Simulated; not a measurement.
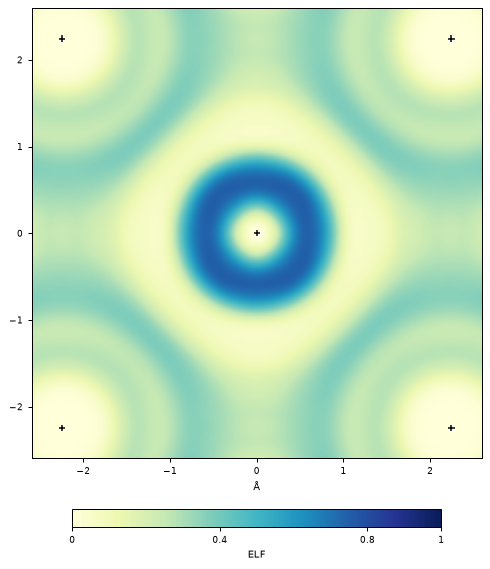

The ELF on a plane through atoms (crosses mark nuclei in the plane).

Theory: DFT, PBEsol, PAW with the program's default frozen-core files, scalar-relativistic.

Candidates:
A. ScIn$_{3}$, a = 4.49 Å, b = 4.49 Å, c = 4.49 Å, α = 90.00°, β = 90.00°, γ = 90.00°. Space group Pm-3m.
B. ZrS$_{2}$, a = 3.65 Å, b = 3.65 Å, c = 5.89 Å, α = 90.00°, β = 90.00°, γ = 120.00°. Space group P-3m1; not relaxed (largest force 0.3 eV/Å); computed pressure about −2 GPa in this cell.
C. TiSe$_{2}$, a = 3.54 Å, b = 3.54 Å, c = 6.00 Å, α = 90.00°, β = 90.00°, γ = 120.00°. Space group P-3m1; computed pressure about −2 GPa in this cell; computed without spin polarisation.

Q: Which system is this?

A: Candidate A: ScIn$_{3}$ on the (010) plane of the conventional cell, which holds Sc and In. Sc–In (3.17 Å): the ELF is about 0.35 at the midpoint.

Timing: 3 timed runs behind this (inputs of 3 to 4 atoms) took 3.1 to 46 s of wall time each, on one thread of various Intel Xeon processors. The hosts were shared, and the program was a development build.
